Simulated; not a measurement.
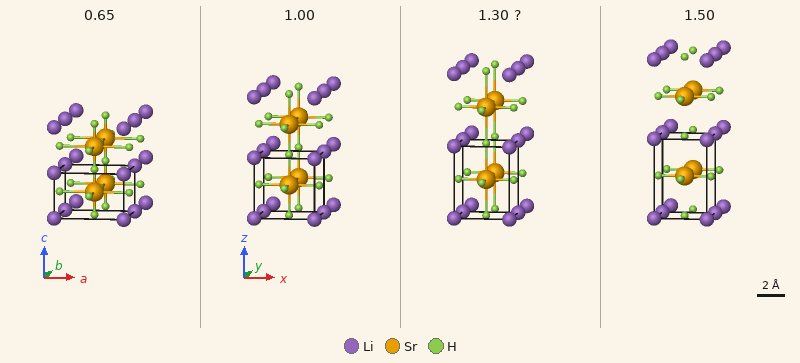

A crystal of SrLiH3 (Pm-3m): the ratio of the cell's length along z to its lengths across, counted as 1 for the reference, is changed at fixed volume (a tetragonal or Bain path), with the atoms kept at their fractional coordinates. x, y and z are the Cartesian axes of the input. Style: ball-and-stick. Shown: the cell of the calculation, repeated 1 × 2 × 2 with one cell outlined, along the b axis, with a slight tilt.

Computed with DFT PBE, scalar-relativistic, plane waves, PAW. Set-up: plane-wave cutoff 420 eV; k-point mesh 8 × 8 × 8; occupations gaussian; smearing width 0.05 eV; no spin polarisation. Energies (free energies at the smearing named) are counted from the cell as listed in its source, which wasn't relaxed.

| axial ratio over its reference value | energy change (meV/atom) |
| --- | --- |
| 0.650 | 546 |
| 0.707 | 330 |
| 0.780 | 152 |
| 0.850 | 59 |
| 0.920 | 14 |
| 0.960 | 3 |
| 1.000 | 0 |
| 1.050 | 4 |
| 1.100 | 16 |
| 1.200 | 53 |
| 1.300 | ? |
| 1.414 | 176 |
| 1.500 | 237 |

### Fill in the missing row.

A straight line between the two neighbours gives 110 meV/atom. A cubic through the four nearest rows (1.100, 1.200, 1.414, 1.500) gives, with Lagrange weights, (−0.1815)(16) + (0.7103)(53) + (0.6922)(176) + (−0.2209)(237) = 104 meV/atom. The calculation gives 105 meV/atom, so the cubic is 1 meV/atom too low and the straight line 5 meV/atom too high, as the curve bends upwards here.

The whole profile:

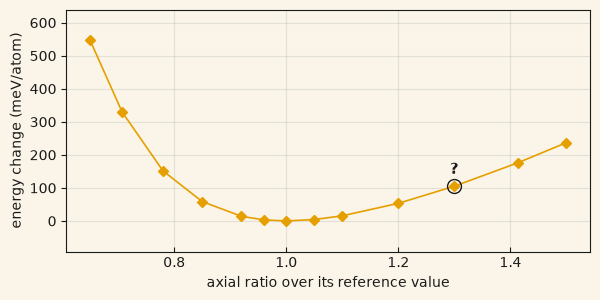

Cost: 13 of the runs behind this (PBE single point; inputs of 5 atoms) took 2.8 to 7.4 s of wall time each (median 5.8 s), on one thread (processor not recorded). Launch command: `dft run input.yaml --threads 1 --pin off --max-ram 1228MiB --backend cpu --events-out ev --progress --plain --runs-dir out`. The program was a development build.
